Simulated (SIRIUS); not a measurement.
**A series of single points on ZrC**

System: ZrC (2 atoms in the cell).
Method: Kohn-Sham DFT of a periodic cell, PBEsol, dojo-sr-pbesol-0.4.1-standard, no spin polarisation (SIRIUS 7.12.0).

The 7 runs differ only in the geometry, by an even scaling of the cell at fixed fractional positions. The structure derives from an entry of the Crystallography Open Database.

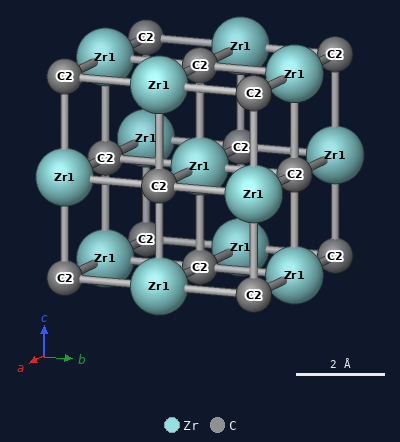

Figure 1. The structure of run 4 (ball-and-stick view of the cell 4 times as large as that of the calculation, set on its symmetry axes, seen slightly off an axis; atoms are numbered from 1 in the order of the input). An atom can appear more than once, as a periodic image.

### Input of run 4
```
{
  "control": {
    "processing_unit": "cpu",
    "verbosity": 2,
    "num_bands_to_print": 15,
    "print_forces": true,
    "print_stress": true
  },
  "parameters": {
    "electronic_structure_method": "pseudopotential",
    "xc_functionals": ["XC_GGA_X_PBE_SOL", "XC_GGA_C_PBE_SOL"],
    "gk_cutoff": 9.1,
    "pw_cutoff": 18.2,
    "ngridk": [10, 10, 10],
    "shiftk": [0, 0, 0],
    "smearing": "fermi_dirac",
    "smearing_width": 0.0018374661,
    "num_bands": 15,
    "num_mag_dims": 0,
    "num_dft_iter": 100,
    "energy_tol": 1e-08,
    "density_tol": 1e-06
  },
  "iterative_solver": {
    "type": "davidson",
    "min_tolerance": 1e-10
  },
  "mixer": {
    "type": "anderson",
    "beta": 0.7,
    "max_history": 8
  },
  "settings": {
    "tol_ne": 1e-10,
    "pseudo_grid_cutoff": 6.5
  },
  "unit_cell": {
    "lattice_vectors": [
      [0.0, 4.46920228474, 4.46920228474],
      [4.46920228474, 0.0, 4.46920228474],
      [4.46920228474, 4.46920228474, 0.0]
    ],
    "atom_coordinate_units": "lattice",
    "atom_types": ["Zr", "C"],
    "atom_files": {
      "Zr": "Zr.json",
      "C": "C.json"
    },
    "atoms": {
      "Zr": [
        [0.5, 0.5, 0.5]
      ],
      "C": [
        [0.0, 0.0, 0.0]
      ]
    }
  }
}
```

Command:
```bash
upf_to_json Zr.upf
upf_to_json C.upf
OMP_NUM_THREADS=1 sirius.scf --input=sirius.json --output=out.json --task=0
```

Run 6 differs from it as follows:
```diff
-      [0.0, 4.46920228474, 4.46920228474],
-      [4.46920228474, 0.0, 4.46920228474],
-      [4.46920228474, 4.46920228474, 0.0]
+      [0.0, 4.528014322293, 4.528014322293],
+      [4.528014322293, 0.0, 4.528014322293],
+      [4.528014322293, 4.528014322293, 0.0]
```

### Results, with one run withheld

```csv
run,volume per atom (Å³),"free energy per atom, from the lowest run given (meV)",pressure (GPa)
1,12.434,5.45,5.91
2,12.699,0.00,0.67
3,12.963,2.76,−4.04
4,13.228,12.91,−8.29
5,13.493,29.73,−12.11
6,13.757,?,?
7,14.022,80.75,−18.65
```

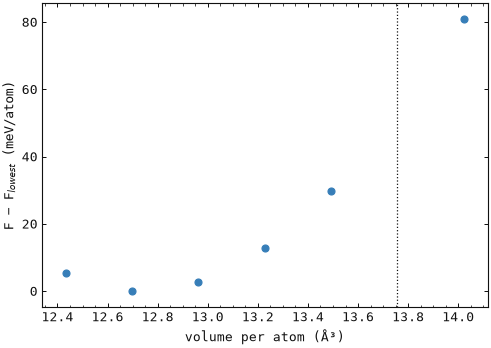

Figure 2. Free energy per atom of the runs given; the dotted line marks run 6.

What should run 6 give?

A cubic polynomial in V^(−2/3) (the Birch–Murnaghan form), fitted to the 6 runs given, misses them by at most 0.01 meV per atom. With x = V^(−2/3) − 0.17974 Å⁻², it reads F = 8.0464 − 4507.2 x + 6.2491e+05 x² + 8975.5 x³ (meV per atom). At run 6 it gives 52.49 meV per atom, and the run itself gives 52.54. The slope of the fit gives a pressure −dF/dV of −15.50 GPa there, and the run prints −15.56 GPa. The two needn't agree exactly: the fit is approximate, and the printed stress carries an error of its own. The fit has its minimum at 12.738 Å³ per atom, where V d²F/dV² gives 235 GPa: the bulk modulus at this level, since symmetry fixes the shape and the positions.

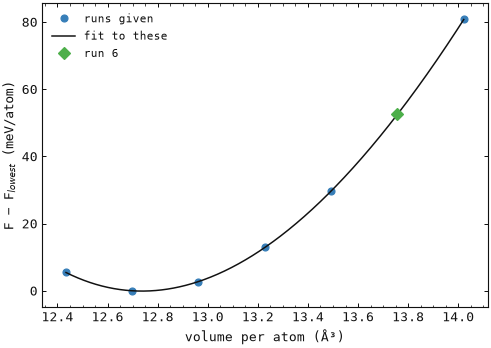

Figure 3. The fit and the withheld run.

### Some lines of the output (run 6)
```
[...]
[find] Free energy (E-TS)             :     -56.66638970 (Ha),    -113.33277940 (Ry)
[find] Efermi                         :       0.51110161
[find] Total energy                   :     -56.66628802 (Ha),    -113.33257605 (Ry)
[find] Free energy (E-TS)             :     -56.66639021 (Ha),    -113.33278043 (Ry)
[find] Efermi                         :       0.51132218
[find] Total energy                   :     -56.66628813 (Ha),    -113.33257625 (Ry)
[find] Free energy (E-TS)             :     -56.66639027 (Ha),    -113.33278053 (Ry)
[find] Efermi                         :       0.51126398
[find] Total energy                   :     -56.66628813 (Ha),    -113.33257626 (Ry)
[find] Free energy (E-TS)             :     -56.66639027 (Ha),    -113.33278054 (Ry)
[find] Efermi                         :       0.51126039
[find] Efermi                         :       0.51126267
[find] Efermi                         :       0.51126072
[find] Efermi                         :       0.51126119
```

Timing: 7 timed runs behind this (PBEsol single point; inputs of 2 atoms) took 19 to 21 s of wall time each (median 20 s), on one thread of Intel Xeon 6975P-C (Granite Rapids). The hosts were shared, so the times are rough.
